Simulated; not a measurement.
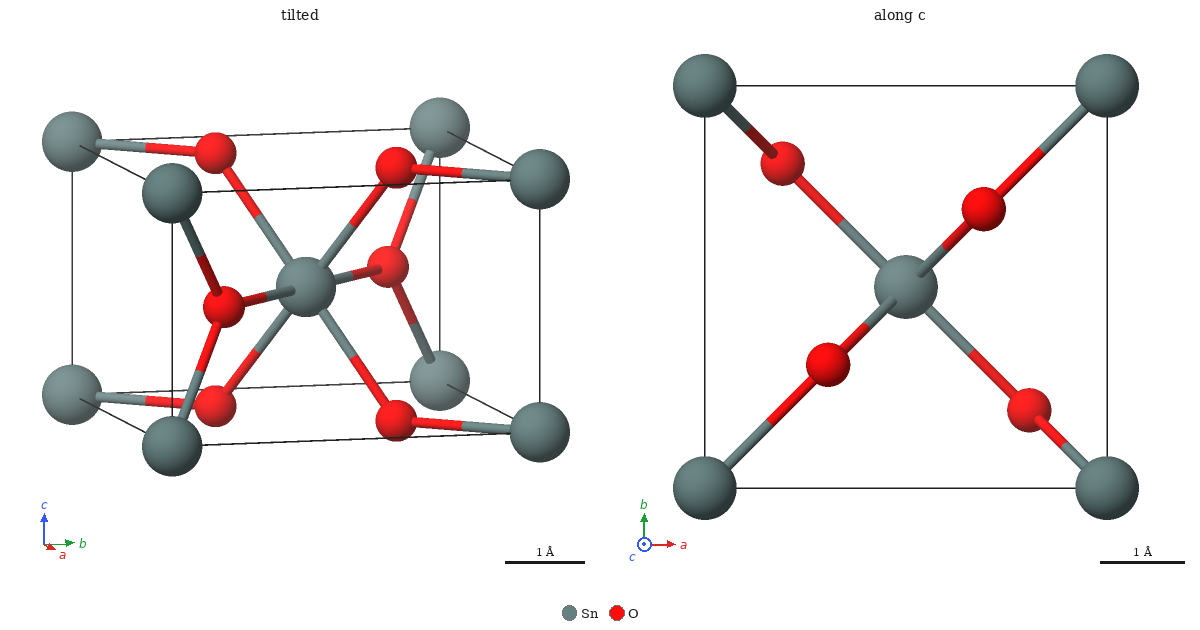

Shown here is a ball-and-stick view of the crystal, taken slightly off an axis and along the c axis. Atoms at the boundary of the conventional unit cell (the box) are drawn once for each face, edge or corner they touch. Cell: a = 4.83 Å, b = 4.83 Å, c = 3.24 Å, α = 90.00°, β = 90.00°, γ = 90.00°.

Its origin is a structure as deposited in the Crystallography Open Database. Earlier steps of the study may have refined or changed the cell and positions. It went into a calculation with the program.

Describe the arrangement of the atoms.

The compound is SnO₂. It belongs to space group P4_2/mnm (No. 136) and has a primitive tetragonal lattice. The structure is of the kind named rutile. Cell content 2 Sn, 4 O; Z = 2. Sn is coordinated by six O in a distorted octahedral arrangement at about 2.1 Å. Each O atom is coordinated by three Sn at about 2.1 Å. The bonds build a three-dimensional framework.

Run with DFT PBE, scalar-relativistic, plane waves, PAW and these settings: plane-wave cutoff 420 eV, k-grid 6×6×8, Gaussian smearing of 0.02 eV, no spin polarisation.

Metal or not?

A semiconductor at this level, with a gap of 0.68 eV, direct.

How are the electrons shared out in a Bader analysis?

Sn +2.47 e; O -1.23 e.

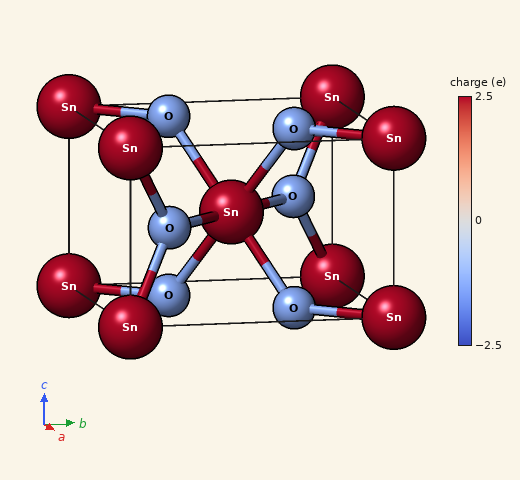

The atoms coloured by those charges. The run's cell of 6 atoms is drawn.

Does this geometry sit at a stationary point of the energy?

Yes. All forces vanish to within 0.01 eV/Å. The pressure is 0.0 GPa, close to zero.

A run of the PBE single point behind this (6 atoms in its input) took 59 s of wall time on one thread of Intel Xeon Platinum 8488C (Sapphire Rapids). The command was `dft run input.yaml --threads 1 --pin off --max-ram 2560MiB --backend cpu --events-out ev --progress --plain --runs-dir out`. The host was shared, so the time is rough. The program was a development build.
